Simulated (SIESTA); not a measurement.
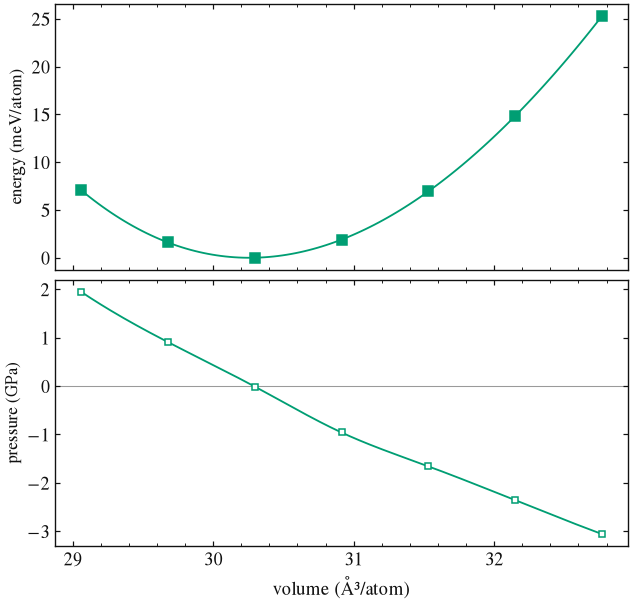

The picture above shows the energy and pressure against volume for Pb, space group P6_3/mmc (No. 194).

Cell as given: a = 3.524 Å, b = 3.524 Å, c = 11.495 Å, α = 90.00°, β = 90.00°, γ = 120.00°; 4 atoms.

How it was computed, with SIESTA 5.4.2: DFT in numerical atomic orbitals with pseudopotentials, no spin polarisation; energies at scaled volumes of the given cell, shape and fractions fixed, counted from the fit's minimum, third-order Birch-Murnaghan fit. Level: PBEsol.

```
         setting                                                                     value
          k mesh                                                                     9×9×3
     occupations                                                               Fermi–Dirac
  smearing width                                                                   0.05 eV
      potentials  PseudoDojo 0.4 standard, converted to PSML, two zetas on semicore shells
program settings                                             basis DZP, mesh cutoff 500 Ry
```

Tabulate the plotted points.

| volume (Å³/atom) | energy (meV/atom) | pressure (GPa) |
| --- | --- | --- |
| 29.06 | 7.07 | 1.95 |
| 29.68 | 1.68 | 0.91 |
| 30.30 | −0.06 | −0.01 |
| 30.91 | 1.88 | −0.96 |
| 31.53 | 7.02 | −1.66 |
| 32.15 | 14.79 | −2.36 |
| 32.77 | 25.30 | −3.06 |

Keep in mind: mulliken charges of long orbitals; spin-orbit coupling left out, heavy elements; the atomic fractions, and in a volume scan the shape, are frozen while scaling, which makes layered, chain and framework solids too stiff.

Time and hardware: the PBEsol equation of state behind this (4 atoms in its input) needed 10 min of wall time on one thread of Arm Neoverse V1. The host was shared, so the time is rough.
